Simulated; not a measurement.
## Run report: TaS2, band-structure calculation (part 2 of 2)

The same run, continued: TaS2 (P6₃/mmc, 6 atoms in the cell); DFT, PBE, all-electron LAPW, scalar-relativistic, no spin polarisation; 7×7×2 k-mesh, Fermi–Dirac smearing of 0.01 eV. The structure derives from an entry of the Crystallography Open Database.

Geometry of the input (Å; fractional positions):
```
3.3140  0.0000  0.0000
-1.6570  2.8700  0.0000
0.0000  0.0000  12.0970
Ta 0.0000  0.0000  0.2500
Ta 0.0000  0.0000  0.7500
S  0.3333  0.6667  0.1212
S  0.6667  0.3333  0.6212
S  0.3333  0.6667  0.3788
S  0.6667  0.3333  0.8788
```

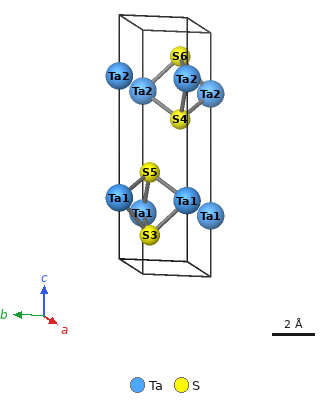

Figure 1. The input geometry (ball-and-stick view of the cell of the calculation, seen at an oblique angle; atoms are numbered from 1 in the order of the input).

Log, continued:
```
  k-point 1: bands = ["-383.0294", "-383.0294", "-383.0294", "-383.0294", "-383.0124", "-383.0124", "-204.5880", "-204.5880", "-204.5880", "-204.5880", "-204.5754", "-204.5754", "-204.5690", "-204.5690", "-204.5690", "-204.5690", "-192.8044", "-192.8044", "-192.8044", "-192.8044", "-137.5867", "-137.5867", "-137.5867", "-137.5867", "-137.5867", "-137.5867", "-137.5867", "-137.5867", "-137.5590", "-137.5590", "-137.5589", "-137.5589", "-55.6291", "-55.6291", "-22.1697", "-22.1697", "-22.0368", "-22.0368", "-22.0368", "-22.0368", "-7.4911", "-7.4911", "-7.4587", "-7.4587", "-7.4579", "-7.4579", "-7.4579", "-7.4579", "-7.4577", "-7.4577", "-7.4453", "-7.4453", "-7.4453", "-7.4453", "-1.8667", "-1.8667", "-0.2581", "-0.2581", "6.5230", "6.5230", "9.8224", "9.8224", "9.8224", "9.8224", "10.7493", "10.7493", "10.9650", "10.9650", "10.9650", "10.9650", "13.6627", "13.6627", "15.5004", "15.5004", "15.5004", "15.5004", "15.7214", "15.7214", "15.7214", "15.7214", "17.1587", "17.1587", "20.3809", "20.3809", "22.5163", "22.5163"]
  k-point 2: bands = ["-383.0294", "-383.0294", "-383.0294", "-383.0294", "-383.0124", "-383.0124", "-204.5880", "-204.5880", "-204.5880", "-204.5880", "-204.5754", "-204.5754", "-204.5690", "-204.5690", "-204.5690", "-204.5690", "-192.8044", "-192.8044", "-192.8044", "-192.8044", "-137.5867", "-137.5867", "-137.5867", "-137.5867", "-137.5867", "-137.5867", "-137.5867", "-137.5867", "-137.5589", "-137.5589", "-137.5589", "-137.5589", "-55.6263", "-55.6263", "-22.1580", "-22.1579", "-22.0986", "-22.0985", "-22.0510", "-22.0510", "-7.4872", "-7.4872", "-7.4624", "-7.4624", "-7.4600", "-7.4600", "-7.4562", "-7.4562", "-7.4547", "-7.4547", "-7.4473", "-7.4472", "-7.4457", "-7.4457", "-1.6992", "-1.4291", "-0.4153", "0.0437", "6.3629", "7.5530", "9.0043", "9.0839", "9.2406", "10.0394", "10.1043", "10.2101", "10.4981", "10.5895", "10.8520", "11.9913", "12.7419", "13.2323", "15.1369", "15.3816", "15.5179", "15.6238", "15.7459", "15.8913", "16.0067", "16.2457", "18.2928", "18.6090", "21.0487", "21.3230", "21.6064", "21.9314"]
  k-point 15: bands = ["-383.0294", "-383.0294", "-383.0294", "-383.0294", "-383.0124", "-383.0124", "-204.5880", "-204.5880", "-204.5880", "-204.5880", "-204.5754", "-204.5754", "-204.5690", "-204.5690", "-204.5690", "-204.5690", "-192.8044", "-192.8044", "-192.8044", "-192.8044", "-137.5867", "-137.5867", "-137.5867", "-137.5867", "-137.5867", "-137.5867", "-137.5867", "-137.5867", "-137.5590", "-137.5590", "-137.5589", "-137.5589", "-55.6129", "-55.6129", "-22.2970", "-22.2970", "-22.2069", "-22.2069", "-22.1017", "-22.1017", "-7.4798", "-7.4798", "-7.4687", "-7.4687", "-7.4605", "-7.4605", "-7.4534", "-7.4534", "-7.4515", "-7.4515", "-7.4506", "-7.4506", "-7.4462", "-7.4462", "0.0751", "0.0751", "0.3391", "0.3391", "7.2566", "7.2566", "7.3272", "7.3272", "8.5124", "8.5124", "8.9135", "8.9135", "9.4291", "9.4291", "10.5742", "10.5742", "12.7246", "12.7246", "15.0759", "15.0759", "16.3006", "16.3006", "17.1347", "17.1347", "17.9559", "17.9559", "19.2608", "19.2608", "20.0745", "20.0745", "21.9492", "21.9492"]
--- Löwdin populations: 6 sites ---
  site symbol       q [e]
     0     Ta     72.4409
     1     Ta     72.4409
     2      S     16.1804
     3      S     16.1804
     4      S     16.1804
     5      S     16.1804
  spilling = 0.001888 (of n_electrons = 210.000000)
```

File dos.tsv:
```
# E-E_F[eV]	g_bin_mean(E)[states/eV]	N(E)
# format = dft-dos/2
# fermi_ev = 12.254722
# fermi_mp_grid = 7 7 2
# fermi_mp_shift = 0 0 0
# tetrahedron_fermi_ev = 12.297877
# g_bin_mean(E): the states in a bin one row spacing wide, centred on E, divided by that spacing. States that the method places at a single energy (under output.dos.method: tetrahedron, those of a tetrahedron whose four corners have one energy) are counted whole in the row whose bin holds that energy (on the edge of two bins, in the lower row). The sum of g_bin_mean over a run of rows, times the row spacing, is the number of states from half a spacing under the first of them to half a spacing over the last (a plain sum, not the trapezoid rule).
-14.000000	6.930604e-1	1.080569e2
-13.800000	1.147738e0	1.082636e2
-13.600000	1.172900e0	1.084931e2
-13.400000	1.335813e0	1.087439e2
-13.200000	1.509016e0	1.090277e2
-13.000000	1.720791e0	1.093498e2
-12.800000	1.983798e0	1.097168e2
-12.600000	3.730482e0	1.102194e2
-12.400000	7.475063e0	1.113790e2
-12.200000	8.364146e0	1.129994e2
-12.000000	1.041724e1	1.148383e2
-11.800000	3.917744e-1	1.160000e2
-11.600000	0.000000e0	1.160000e2
-11.400000	0.000000e0	1.160000e2
-11.200000	0.000000e0	1.160000e2
-11.000000	0.000000e0	1.160000e2
-10.800000	0.000000e0	1.160000e2
-10.600000	0.000000e0	1.160000e2
-10.400000	0.000000e0	1.160000e2
-10.200000	0.000000e0	1.160000e2
-10.000000	0.000000e0	1.160000e2
-9.800000	0.000000e0	1.160000e2
-9.600000	0.000000e0	1.160000e2
-9.400000	0.000000e0	1.160000e2
-9.200000	0.000000e0	1.160000e2
-9.000000	0.000000e0	1.160000e2
-8.800000	0.000000e0	1.160000e2
-8.600000	0.000000e0	1.160000e2
-8.400000	0.000000e0	1.160000e2
-8.200000	0.000000e0	1.160000e2
-8.000000	0.000000e0	1.160000e2
-7.800000	0.000000e0	1.160000e2
-7.600000	0.000000e0	1.160000e2
-7.400000	0.000000e0	1.160000e2
-7.200000	0.000000e0	1.160000e2
-7.000000	0.000000e0	1.160000e2
-6.800000	0.000000e0	1.160000e2
-6.600000	0.000000e0	1.160000e2
-6.400000	0.000000e0	1.160000e2
-6.200000	9.269330e-3	1.160000e2
-6.000000	1.243680e-1	1.160094e2
-5.800000	5.859620e-1	1.160558e2
-5.600000	3.054428e0	1.164215e2
-5.400000	3.997588e0	1.171153e2
-5.200000	6.378583e0	1.181841e2
-5.000000	4.137391e0	1.193329e2
-4.800000	3.841022e0	1.200814e2
-4.600000	4.023062e0	1.208236e2
-4.400000	4.190294e0	1.216183e2
-4.200000	4.183276e0	1.225326e2
-4.000000	3.593258e0	1.231847e2
-3.800000	8.526334e0	1.242433e2
-3.600000	4.370427e0	1.258785e2
-3.400000	2.859566e0	1.264469e2
-3.200000	4.136343e0	1.271576e2
-3.000000	5.953921e0	1.281257e2
-2.800000	6.899904e0	1.295649e2
-2.600000	5.114427e0	1.306847e2
-2.400000	5.478070e0	1.317086e2
-2.200000	5.382557e0	1.328551e2
-2.000000	5.289074e0	1.338719e2
-1.800000	7.461305e0	1.351408e2
-1.600000	5.130783e0	1.364568e2
-1.400000	5.525876e0	1.374445e2
-1.200000	4.537922e0	1.385643e2
-1.000000	2.614004e0	1.392609e2
-0.800000	1.393818e0	1.396384e2
-0.600000	7.844329e-1	1.398488e2
-0.400000	9.092478e-1	1.399782e2
-0.200000	4.075422e0	1.403367e2
0.000000	6.942650e0	1.417090e2
0.200000	3.321904e0	1.426599e2
0.400000	2.827463e0	1.432507e2
0.600000	9.199618e-1	1.436257e2
0.800000	6.443739e-1	1.437870e2
1.000000	4.416506e-1	1.438932e2
1.200000	2.351400e-1	1.439600e2
1.400000	9.001914e-2	1.439908e2
1.600000	1.489176e-2	1.439995e2
1.800000	8.728716e-6	1.440000e2
2.000000	0.000000e0	1.440000e2
2.200000	0.000000e0	1.440000e2
2.400000	0.000000e0	1.440000e2
2.600000	3.130948e-2	1.440000e2
2.800000	2.457035e0	1.441069e2
3.000000	6.347010e0	1.449959e2
3.200000	9.191228e0	1.465146e2
3.400000	7.215309e0	1.483466e2
3.600000	6.728623e0	1.498568e2
3.800000	6.123906e0	1.509561e2
4.000000	7.159841e0	1.523061e2
4.200000	7.075603e0	1.538446e2
4.400000	5.010342e0	1.549921e2
4.600000	4.441439e0	1.559268e2
4.800000	4.393123e0	1.567672e2
5.000000	3.985234e0	1.575880e2
5.200000	4.494312e0	1.585038e2
5.400000	3.343152e0	1.593120e2
5.600000	1.685170e0	1.597737e2
5.800000	1.505159e0	1.601043e2
6.000000	1.002326e0	1.603362e2
6.200000	1.618004e0	1.605827e2
6.400000	1.967915e0	1.609522e2
6.600000	2.351184e0	1.613775e2
6.800000	3.059690e0	1.619040e2
7.000000	2.842410e0	1.625516e2
7.200000	2.269154e0	1.630420e2
7.400000	2.029426e0	1.634718e2
7.600000	1.293139e0	1.638212e2
7.800000	9.138843e-1	1.639995e2
8.000000	1.934016e0	1.642618e2
```

File populations.tsv:
```
# site	symbol	l	j	q
# orbitals = lowdin
# n_electrons = 210.000000
# spilling = 0.001888
# projection_atom_Ta: 1s2 2s2 2p6 3s2 3p6 3d10 4s2 4p6 4d10 4f14 5s2 5p6 5d3 6s2
# projection_atom_S: 1s2 2s2 2p6 3s2 3p4
0	Ta	0_1S	-	2.000000
0	Ta	0_2S	-	1.999990
0	Ta	0_3S	-	1.999874
0	Ta	0_4S	-	1.998678
0	Ta	0_5S	-	1.975377
0	Ta	0_6S	-	0.599355
0	Ta	1_2P	-	6.000000
0	Ta	1_3P	-	6.000000
0	Ta	1_4P	-	5.999971
0	Ta	1_5P	-	5.995495
0	Ta	2_3D	-	10.000000
0	Ta	2_4D	-	9.999960
0	Ta	2_5D	-	3.873191
0	Ta	3_4F	-	13.999029
1	Ta	0_1S	-	2.000000
1	Ta	0_2S	-	1.999990
1	Ta	0_3S	-	1.999874
1	Ta	0_4S	-	1.998678
1	Ta	0_5S	-	1.975377
1	Ta	0_6S	-	0.599355
1	Ta	1_2P	-	6.000000
1	Ta	1_3P	-	6.000000
1	Ta	1_4P	-	5.999971
1	Ta	1_5P	-	5.995495
1	Ta	2_3D	-	10.000000
1	Ta	2_4D	-	9.999960
1	Ta	2_5D	-	3.873191
1	Ta	3_4F	-	13.999029
2	S	0_1S	-	1.999918
2	S	0_2S	-	1.994241
2	S	0_3S	-	1.769030
2	S	1_2P	-	5.999201
2	S	1_3P	-	4.418050
3	S	0_1S	-	1.999918
3	S	0_2S	-	1.994241
3	S	0_3S	-	1.769030
3	S	1_2P	-	5.999201
3	S	1_3P	-	4.418050
4	S	0_1S	-	1.999918
4	S	0_2S	-	1.994241
4	S	0_3S	-	1.769030
4	S	1_2P	-	5.999201
4	S	1_3P	-	4.418050
5	S	0_1S	-	1.999918
5	S	0_2S	-	1.994241
5	S	0_3S	-	1.769030
5	S	1_2P	-	5.999201
5	S	1_3P	-	4.418050
```

Key numbers:

| quantity | value |
| --- | --- |
| outcome | converged |
| space group (tolerance 0.01 Å) | P6₃/mmc (194) |
| electrons in bands (core shells apart) | 142 |
| free energy | −892595.1833 eV |
| Fermi energy | 12.255 eV |
| pressure | 3.13 GPa |
| electronic character | metal |
| largest force (length of the vector) | 0.104 eV/Å |
| hardware | 2 threads of Intel Xeon (Granite Rapids), 64 GiB of memory available, shared host |
| wall time | 42 s (CPU time 83 s) |
| peak memory | 0.71 GiB |

Spin–orbit coupling is left out, which matters for Ta.
